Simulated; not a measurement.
Misses of the computed band gap against measured values for 6 crystals, in order of the measured value (1.10 to 7.83 eV). Calculated with an electronic-structure code for static lattices; spin-orbit coupling is off unless named.

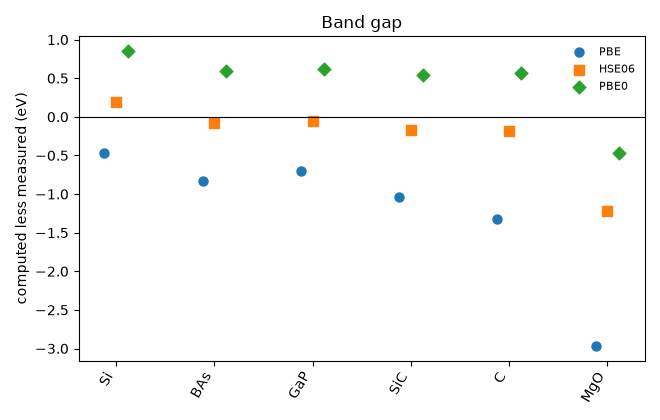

Which level lies closest to the measurements, and where is the worst miss?

HSE06 lies closest. Mean absolute errors: HSE06 0.32, PBE0 0.61, PBE 1.22 eV; mean signed errors: PBE -1.22, HSE06 -0.25, PBE0 +0.45. The worst miss is PBE on MgO (-2.97). Measured values as reported or quoted in arxiv:1902.02958; arxiv:1111.5263; arxiv:0908.1581; arxiv:1911.04914; pmc:7200658, doi:10.1038/s41598-020-64415-4; arxiv:1810.01194.

Cost: 18 timed runs behind this (inputs of 2 atoms) took 3 s to 23 min of wall time each (median 78 s), on one thread of various AMD EPYC, Arm Neoverse and Intel Xeon processors. The hosts were shared, and the program was a development build.
